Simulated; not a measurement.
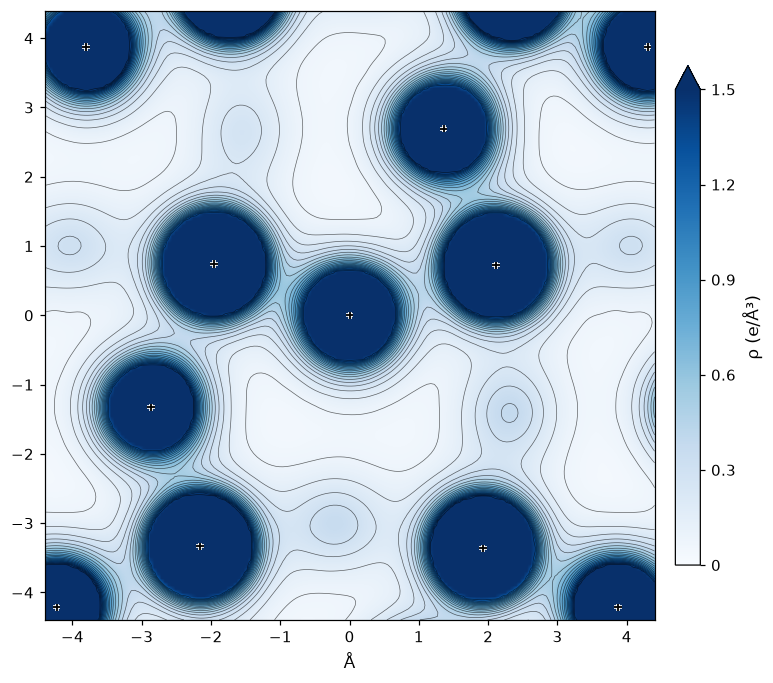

The valence electron density on a plane through atoms (crosses mark nuclei in the plane).

The calculation used DFT PBE+U, scalar-relativistic, plane waves, PAW.

Candidates:
A. EuIn₁₅O₂₄ (cell charge −1, with a compensating background) (cell with a defect), a = 8.10 Å, b = 8.10 Å, c = 8.10 Å, α = 86.97°, β = 86.97°, γ = 86.97°. Hubbard U of 6 eV on Eu f only; spin-polarised.
B. EuZr₇O₁₆ (cell charge −1, with a compensating background) (cell with a defect), a = 6.82 Å, b = 7.38 Å, c = 7.38 Å, α = 90.58°, β = 116.25°, γ = 116.25°. Hubbard U of 6 eV on Eu f only; spin-polarised.
C. YbCd₁₅Te₁₆ (cell charge +1, with a compensating background) (cell with a defect), a = 11.47 Å, b = 11.47 Å, c = 11.47 Å, α = 109.47°, β = 109.47°, γ = 109.47°. Hubbard U of 6 eV on Yb f only; spin-polarised.

Which candidate gave the map?

Answer. Candidate A: EuIn₁₅O₂₄ on the (010) plane of the calculation cell, which holds In and O. In–O (2.10 Å): the density is about 0.58 e/Å³ at the midpoint. In–O (2.16 Å): ρ is about 0.52 e/Å³ halfway.

Cost: 3 timed runs behind this (PBE+U relaxation; inputs of 24 to 40 atoms) took 70 s to 2.9 min of wall time each, on 8 threads of Arm Neoverse V1 or Arm Neoverse V2. The hosts were shared with other jobs. The program was a development build.
